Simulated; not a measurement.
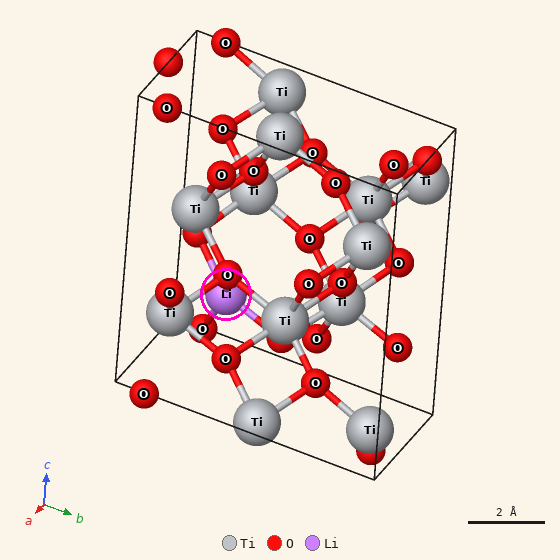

The crystal in a ball-and-stick representation, seen slightly off an axis. The frame is the supercell; atoms at its boundary are shown with their periodic copies. The host is TiO2, in a cell of 30 sites, and the cell carries a charge of +1. A ring marks the defect's site.

**What defect is present?**

An interstitial lithium atom. It is bonded to four O at about 1.9 Å. Not all metal-metal contacts are counted.

The atoms were relaxed in the host's cell with the program, DFT PBE, scalar-relativistic, plane waves, PAW.

Run time: the PBE relaxation behind this (31 atoms in its input) took 28 s of wall time on 8 threads of Arm Neoverse V2, with a peak memory of 1.3 GiB. The machine was shared with other jobs. The program was a development build.
